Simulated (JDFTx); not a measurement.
# GaN (P6_3mc) in JDFTx: equation of state

How stiff is GaN in PBEsol, and what volume does it want? The cell is scaled to several volumes.

Program: JDFTx 1.7.0 (patched build). These are calculated values, not measurements. Logs are shortened: lines on timing, memory, paths and dates and some standing lists are left out, and cuts for length are marked. The log counts tension as positive stress, the text compression.

### 1 The structure

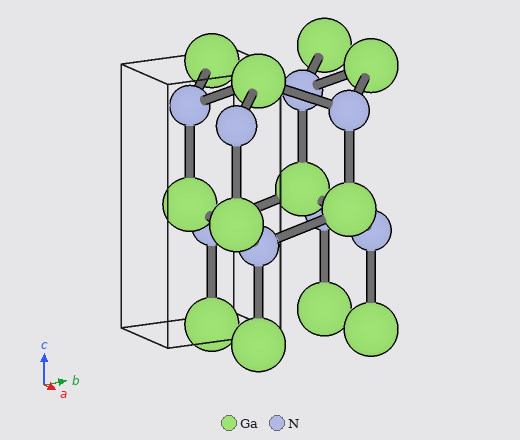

The structure, seen slightly off an axis (gallium green, nitrogen light blue).

### 2 Equation of state, PBEsol, 10.63 Å³/atom (volume scaled by 0.94)

Input file GaN.in:

```
lattice \
    5.8866552858    -2.9433276430     0.0000000000 \
    0.0000000000     5.0979930209     0.0000000000 \
    0.0000000000     0.0000000000     9.5630381153
coords-type Lattice
ion Ga     0.6666666667     0.3333333333     0.5000000000 1
ion Ga     0.3333333333     0.6666666667     0.0000000000 1
ion N      0.6666666667     0.3333333333     0.8750000000 1
ion N      0.3333333333     0.6666666667     0.3750000000 1

ion-species pseudo/Ga.upf
ion-species pseudo/N.upf
elec-cutoff 42 336
elec-ex-corr gga-PBEsol
kpoint-folding 10 10 5
elec-smearing Fermi 0.0018374661
elec-n-bands 25
electronic-SCF nIterations 100 energyDiffThreshold 1e-09
electronic-minimize nIterations 30 energyDiffThreshold 1e-7
forces-output-coords Cartesian

dump-name run.$VAR
dump End Ecomponents EigStats BandEigs Kpoints Forces Stress ElecDensity Dtot KEdensity
```

Potentials or basis: PseudoDojo-SR-PBEsol-0.4.1-standard with smoothed tails.

Started as:

```console
> jdftx -c 1 -i GaN.in -o GaN.out
```

Log:

```text
*************** JDFTx 1.7.0 (patched build) ***************

Input parsed successfully to the following command list (including defaults):
[... the input with its defaults ...]

---------- Setting up symmetries ----------

Found 24 point-group symmetries of the bravais lattice
Found 12 space-group symmetries with basis
Applied RMS atom displacement 3.39866e-10 bohrs to make symmetries exact.

---------- Initializing the Grid ----------
R =
[      5.88666     -2.94333            0  ]
[            0      5.09799            0  ]
[            0            0      9.56304  ]
unit cell volume = 286.988
G =
[    1.06736   0.616241         -0  ]
[          0    1.23248          0  ]
[          0         -0   0.657028  ]
Minimum fftbox size, Smin = [  52  52  80  ]
Chosen fftbox size, S = [  54  54  80  ]

---------- Initializing tighter grid for wavefunction operations ----------
R =
[      5.88666     -2.94333            0  ]
[            0      5.09799            0  ]
[            0            0      9.56304  ]
unit cell volume = 286.988
G =
[    1.06736   0.616241         -0  ]
[          0    1.23248          0  ]
[          0         -0   0.657028  ]
Minimum fftbox size, Smin = [  36  36  56  ]
Chosen fftbox size, S = [  36  36  56  ]

---------- Exchange Correlation functional ----------
Initalized PBEsol GGA exchange.
Initalized PBEsol GGA correlation.

---------- Setting up pseudopotentials ----------
Width of ionic core gaussian charges (only for fluid interactions / plotting) set to 0

Reading pseudopotential file 'pseudo/Ga.upf':
  'Ga' pseudopotential, 'PBESOL' functional
  Generated using ONCVPSP code by D. R. Hamann
  13 valence electrons, 3 orbitals, 6 projectors, 1001 radial grid points, with lMax = 2
    3D    l: 2   occupation: 10.0   eigenvalue: -0.704192
    4S    l: 0   occupation:  2.0   eigenvalue: -0.329374
    4P    l: 1   occupation:  1.0   eigenvalue: -0.094479
  Core radius for overlap checks: 1.84 bohrs.

Reading pseudopotential file 'pseudo/N.upf':
  'N' pseudopotential, 'PBESOL' functional
  Generated using ONCVPSP code by D. R. Hamann
  5 valence electrons, 2 orbitals, 4 projectors, 1001 radial grid points, with lMax = 1
    2S    l: 0   occupation:  2.0   eigenvalue: -0.678237
    2P    l: 1   occupation:  3.0   eigenvalue: -0.258576
  Core radius for overlap checks: 1.31 bohrs.

Initialized 2 species with 4 total atoms.

Folded 1 k-points by 10x10x5 to 500 k-points.

---------- Setting up k-points, bands, fillings ----------
Adding inversion symmetry to k-mesh for non-inversion-symmetric unit cell.
Reduced to 42 k-points under symmetry.
Computing the number of bands and number of electrons
Calculating initial fillings.
nElectrons:  36.000000   nBands: 25   nStates: 42

----- Setting up reduced wavefunction bases (one per k-point) -----
average nbasis = 3731.606 , ideal nbasis = 3731.055

---------- Setting up ewald sum ----------
Optimum gaussian width for ewald sums = 2.088597 bohr.
Real space sum over 1089 unit cells with max indices [  5  5  4  ]
Reciprocal space sum over 2873 terms with max indices [  6  6  8  ]

---------- Allocating electronic variables ----------
Initializing wave functions:  linear combination of atomic orbitals
Ga pseudo-atom occupations:   s ( 2 )  p ( 1 )  d ( 10 )
N pseudo-atom occupations:   s ( 2 )  p ( 3 )
	FillingsUpdate:  mu: +0.638193486  nElectrons: 36.000000
LCAOMinimize: Iter:   0  F: -153.9441543273516118  |grad|_K:  6.189e-03  alpha:  1.000e+00
	FillingsUpdate:  mu: +0.507682197  nElectrons: 36.000000
LCAOMinimize: Iter:   1  F: -154.1873942814553402  |grad|_K:  3.758e-04  alpha:  3.735e-01  linmin: -3.579e-01  cgtest:  9.394e-01
LCAOMinimize: Encountered beta<0, resetting CG.
[... 5 lines of inner loops ...]
LCAOMinimize: Iter:   4  F: -154.1882329287767277  |grad|_K:  3.241e-07  alpha:  4.167e-01  linmin: -8.239e-05  cgtest:  3.213e-03
	FillingsUpdate:  mu: +0.500047596  nElectrons: 36.000000
LCAOMinimize: Iter:   5  F: -154.1882329300496792  |grad|_K:  3.314e-08  alpha:  7.922e-01  linmin:  4.740e-04  cgtest: -4.091e-03
LCAOMinimize: Converged (|Delta F|<1.000000e-06 for 2 iters).

-------- Electronic minimization -----------
Will mix electronic density at each iteration.
	FillingsUpdate:  mu: +0.500047596  nElectrons: 36.000000
	FillingsUpdate:  mu: +0.481520662  nElectrons: 36.000000
SCF: Cycle:  0   F: -154.284085583726295   dF: -9.585e-02   |Residual|: 8.656e-02   |deigs|: 3.849e-02
	FillingsUpdate:  mu: +0.473953405  nElectrons: 36.000000
SCF: Cycle:  1   F: -154.288810533770146   dF: -4.725e-03   |Residual|: 3.400e-02   |deigs|: 6.164e-03
	FillingsUpdate:  mu: +0.474047587  nElectrons: 36.000000
SCF: Cycle:  2   F: -154.289010668832276   dF: -2.001e-04   |Residual|: 1.210e-02   |deigs|: 1.604e-03
	FillingsUpdate:  mu: +0.474792826  nElectrons: 36.000000
SCF: Cycle:  3   F: -154.289035495398849   dF: -2.483e-05   |Residual|: 2.255e-03   |deigs|: 6.807e-04
	FillingsUpdate:  mu: +0.474940874  nElectrons: 36.000000
SCF: Cycle:  4   F: -154.289038447389970   dF: -2.952e-06   |Residual|: 4.818e-04   |deigs|: 5.693e-04
	FillingsUpdate:  mu: +0.475018259  nElectrons: 36.000000
SCF: Cycle:  5   F: -154.289039151195681   dF: -7.038e-07   |Residual|: 2.221e-04   |deigs|: 1.533e-04
	FillingsUpdate:  mu: +0.475033039  nElectrons: 36.000000
SCF: Cycle:  6   F: -154.289039335103126   dF: -1.839e-07   |Residual|: 5.329e-05   |deigs|: 1.165e-04
	FillingsUpdate:  mu: +0.475024103  nElectrons: 36.000000
SCF: Cycle:  7   F: -154.289039403830770   dF: -6.873e-08   |Residual|: 2.213e-05   |deigs|: 1.903e-04
	FillingsUpdate:  mu: +0.475024278  nElectrons: 36.000000
SCF: Cycle:  8   F: -154.289039425977791   dF: -2.215e-08   |Residual|: 9.639e-06   |deigs|: 1.630e-04
	FillingsUpdate:  mu: +0.475024787  nElectrons: 36.000000
SCF: Cycle:  9   F: -154.289039436668190   dF: -1.069e-08   |Residual|: 6.613e-06   |deigs|: 1.205e-04
	FillingsUpdate:  mu: +0.475025189  nElectrons: 36.000000
SCF: Cycle: 10   F: -154.289039439748734   dF: -3.081e-09   |Residual|: 2.172e-06   |deigs|: 7.535e-05
	FillingsUpdate:  mu: +0.475025072  nElectrons: 36.000000
SCF: Cycle: 11   F: -154.289039441203755   dF: -1.455e-09   |Residual|: 1.080e-06   |deigs|: 1.629e-04
	FillingsUpdate:  mu: +0.475024904  nElectrons: 36.000000
SCF: Cycle: 12   F: -154.289039441612204   dF: -4.084e-10   |Residual|: 4.323e-07   |deigs|: 1.485e-04
	FillingsUpdate:  mu: +0.475024934  nElectrons: 36.000000
SCF: Cycle: 13   F: -154.289039441808484   dF: -1.963e-10   |Residual|: 4.965e-07   |deigs|: 8.791e-05
SCF: Converged (|Delta E|<1.000000e-09 for 2 iters).

Setting wave functions to eigenvectors of Hamiltonian

# Stress tensor in Cartesian coordinates [Eh/a0^3]:
[ -0.000476692            0            0  ]
[            0 -0.000476692            0  ]
[            0            0 -0.000568406  ]

# Ionic positions in lattice coordinates:
ion Ga   0.666666666666667   0.333333333333333   0.500000000000000 1
ion Ga   0.333333333333333   0.666666666666667   0.000000000000000 1
ion N   0.666666666666667   0.333333333333333   0.875000000000000 1
ion N   0.333333333333333   0.666666666666667   0.375000000000000 1

# Forces in Cartesian coordinates:
force Ga   0.000000000000000   0.000000000000000  -0.002919982359294 1
force Ga   0.000000000000000  -0.000000000000000  -0.002919982359294 1
force N  -0.000000000000000   0.000000000000000   0.002920361407461 1
force N   0.000000000000000  -0.000000000000000   0.002920361407461 1

# Energy components:
   Eewald =     -119.4417449803079307
       EH =       42.2620629102336878
     Eloc =     -110.2994510356019475
      Enl =      -78.6094757335346230
      Exc =      -47.6996455979873417
 Exc_core =       19.1672635323770173
       KE =      140.3319514630126434
-------------------------------------
     Etot =     -154.2890394418084554
       TS =        0.0000000000000383
-------------------------------------
        F =     -154.2890394418084838

IonicMinimize: Iter:   0  F: -154.289039441808484  |grad|_K:  1.686e-03
IonicMinimize: None of the convergence criteria satisfied after 0 iterations.

#--- Lowdin population analysis ---
# oxidation-state Ga +0.832 +0.832
# oxidation-state N -0.802 -0.802

Dumping 'run.eigStats' ...
	eMin: -0.179684 at state 0 ( [ +0.000000 +0.000000 +0.000000 ] spin 0 )
	HOMO: +0.430285 at state 0 ( [ +0.000000 +0.000000 +0.000000 ] spin 0 )
	mu  : +0.475025
	LUMO: +0.517279 at state 0 ( [ +0.000000 +0.000000 +0.000000 ] spin 0 )
	eMax: +0.924707 at state 36 ( [ +0.200000 +0.400000 +0.000000 ] spin 0 )
	HOMO-LUMO gap: +0.086995
	Optical gap  : +0.086995 at state 0 ( [ +0.000000 +0.000000 +0.000000 ] spin 0 )
Done!
[note: mu as printed may lie anywhere between the filled and the empty levels]
```

Run time: 2.8 min. Hardware: 1 thread of Arm Neoverse V1, shared host; peak memory 0.25 GiB.

What came out:

| Item | Value |
| --- | --- |
| Free energy | -4198.4186 eV |
| Pressure | 14.9 GPa |
| Largest force | 0.150 eV/Å |
| Band gap on the k mesh | 2.37 eV, direct |
| Loewdin charges | Ga +0.83; N -0.80 e |

### 3 Equation of state, PBEsol, 10.86 Å³/atom (volume scaled by 0.96)

Changes to GaN.in since step 2:

```diff
@@ -1,5 +1,5 @@
 lattice \
-    5.8866552858    -2.9433276430     0.0000000000 \
-    0.0000000000     5.0979930209     0.0000000000 \
-    0.0000000000     0.0000000000     9.5630381153
+    5.9281119706    -2.9640559854     0.0000000000 \
+    0.0000000000     5.1338955630     0.0000000000 \
+    0.0000000000     0.0000000000     9.6303856731
 coords-type Lattice
@@ -22,2 +22,2 @@
 dump-name run.$VAR
-dump End Ecomponents EigStats BandEigs Kpoints Forces Stress ElecDensity Dtot KEdensity
+dump End Ecomponents EigStats BandEigs Kpoints Forces Stress
```

Potentials or basis: PseudoDojo-SR-PBEsol-0.4.1-standard with smoothed tails.

Started as:

```console
> jdftx -c 1 -i GaN.in -o GaN.out
```

It took 2.9 min on 1 thread of Arm Neoverse V1, shared host; peak memory 0.25 GiB.

It converged, with:

| Item | Value |
| --- | --- |
| Free energy | -4198.4885 eV |
| Pressure | 9.9 GPa |
| Largest force | 0.144 eV/Å |
| Band gap on the k mesh | 2.22 eV, direct |
| Loewdin charges | Ga +0.82; N -0.80 e |

### 4 Equation of state, PBEsol, 11.08 Å³/atom (volume scaled by 0.98)

Changes to GaN.in since step 3:

```diff
@@ -1,5 +1,5 @@
 lattice \
-    5.9281119706    -2.9640559854     0.0000000000 \
-    0.0000000000     5.1338955630     0.0000000000 \
-    0.0000000000     0.0000000000     9.6303856731
+    5.9689967934    -2.9844983967     0.0000000000 \
+    0.0000000000     5.1693028582     0.0000000000 \
+    0.0000000000     0.0000000000     9.6968042249
 coords-type Lattice
```

Started as:

```console
> jdftx -c 1 -i GaN.in -o GaN.out
```

Run time: 3 min. Hardware: 1 thread of Arm Neoverse V1, shared host; peak memory 0.25 GiB.

It converged, with:

| Item | Value |
| --- | --- |
| Free energy | -4198.5313 eV |
| Pressure | 5.3 GPa |
| Largest force | 0.138 eV/Å |
| Band gap on the k mesh | 2.09 eV, direct |
| Loewdin charges | Ga +0.82; N -0.79 e |

### 5 Equation of state, PBEsol, 11.31 Å³/atom

Changes to GaN.in since step 4:

```diff
@@ -1,5 +1,5 @@
 lattice \
-    5.9689967934    -2.9844983967     0.0000000000 \
-    0.0000000000     5.1693028582     0.0000000000 \
-    0.0000000000     0.0000000000     9.6968042249
+    6.0093290763    -3.0046645382     0.0000000000 \
+    0.0000000000     5.2042316397     0.0000000000 \
+    0.0000000000     0.0000000000     9.7623251598
 coords-type Lattice
```

Started as:

```console
> jdftx -c 1 -i GaN.in -o GaN.out
```

Wall time 2.9 min (1 thread of Arm Neoverse V1, shared host); peak memory 0.26 GiB.

The run converged. Its results:

| Quantity | Value |
| --- | --- |
| Free energy | -4198.5497 eV |
| Pressure | 1.2 GPa |
| Largest force | 0.133 eV/Å |
| Band gap on the k mesh | 1.95 eV, direct |
| Loewdin charges | Ga +0.81; N -0.78 e |

### 6 Equation of state, PBEsol, 11.54 Å³/atom (volume scaled by 1.02)

Changes to GaN.in since step 5:

```diff
@@ -1,5 +1,5 @@
 lattice \
-    6.0093290763    -3.0046645382     0.0000000000 \
-    0.0000000000     5.2042316397     0.0000000000 \
-    0.0000000000     0.0000000000     9.7623251598
+    6.0491271174    -3.0245635587     0.0000000000 \
+    0.0000000000     5.2386977543     0.0000000000 \
+    0.0000000000     0.0000000000     9.8269782040
 coords-type Lattice
```

Potentials or basis: PseudoDojo-SR-PBEsol-0.4.1-standard with smoothed tails.

Started as:

```console
> jdftx -c 1 -i GaN.in -o GaN.out
```

Wall time 2.9 min (1 thread of Arm Neoverse V1, shared host); peak memory 0.26 GiB.

The run converged. Its results:

```yaml
Free_energy: -4198.5462 eV
Pressure: -2.4 GPa
Largest_force: 0.128 eV/Å
Band_gap_on_the_k_mesh: 1.82 eV, direct
Loewdin_charges: Ga +0.80; N -0.77 e
```

### 7 Equation of state, PBEsol, 11.76 Å³/atom (volume scaled by 1.04)

Changes to GaN.in since step 6:

```diff
@@ -1,5 +1,5 @@
 lattice \
-    6.0491271174    -3.0245635587     0.0000000000 \
-    0.0000000000     5.2386977543     0.0000000000 \
-    0.0000000000     0.0000000000     9.8269782040
+    6.0884082642    -3.0442041322     0.0000000000 \
+    0.0000000000     5.2727162255     0.0000000000 \
+    0.0000000000     0.0000000000     9.8907915388
 coords-type Lattice
```

Started as:

```console
> jdftx -c 1 -i GaN.in -o GaN.out
```

Run time: 2.9 min. Hardware: 1 thread of Arm Neoverse V1, shared host; peak memory 0.26 GiB.

The run converged. Its results:

| Property | Result |
| --- | --- |
| Free energy | -4198.5230 eV |
| Pressure | -5.7 GPa |
| Largest force | 0.122 eV/Å |
| Band gap on the k mesh | 1.68 eV, direct |
| Loewdin charges | Ga +0.80; N -0.77 e |

### 8 Equation of state, PBEsol, 11.99 Å³/atom (volume scaled by 1.06)

Changes to GaN.in since step 7:

```diff
@@ -1,5 +1,5 @@
 lattice \
-    6.0884082642    -3.0442041322     0.0000000000 \
-    0.0000000000     5.2727162255     0.0000000000 \
-    0.0000000000     0.0000000000     9.8907915388
+    6.1271889804    -3.0635944903     0.0000000000 \
+    0.0000000000     5.3063013107     0.0000000000 \
+    0.0000000000     0.0000000000     9.9537919095
 coords-type Lattice
```

Started as:

```console
> jdftx -c 1 -i GaN.in -o GaN.out
```

It took 3 min on 1 thread of Arm Neoverse V1, shared host; peak memory 0.28 GiB.

The run converged. Its results:

```
Free energy            : -4198.4822 eV
Pressure               : -8.7 GPa
Largest force          : 0.118 eV/Å
Band gap on the k mesh : 1.56 eV, direct
Loewdin charges        : Ga +0.79; N -0.76 e
```

### 9 Equation of state, PBEsol

Potentials or basis: PseudoDojo-SR-PBEsol-0.4.1-standard with smoothed tails.

No new run: the results of the series are fitted here.

What came out:

```yaml
Equilibrium_volume: 11.38 Å³/atom
Bulk_modulus_at_fixed_shape_and_positions: 188 GPa
Pressure_derivative_of_the_bulk_modulus: 4.4
```

Energy against volume, from the lowest point:
| volume (Å³/atom) | energy (meV/atom) |
| --- | --- |
| 10.632 | 32.75 |
| 10.858 | 15.29 |
| 11.084 | 4.60 |
| 11.310 | 0.00 |
| 11.537 | 0.87 |
| 11.763 | 6.66 |
| 11.989 | 16.86 |

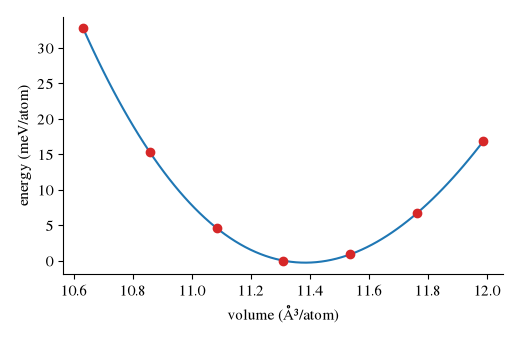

E(V) and its fit.

Caveat: the cell was scaled at fixed shape and fractional positions, which overstates the stiffness of a crystal with free parameters, most of all of layers and chains.
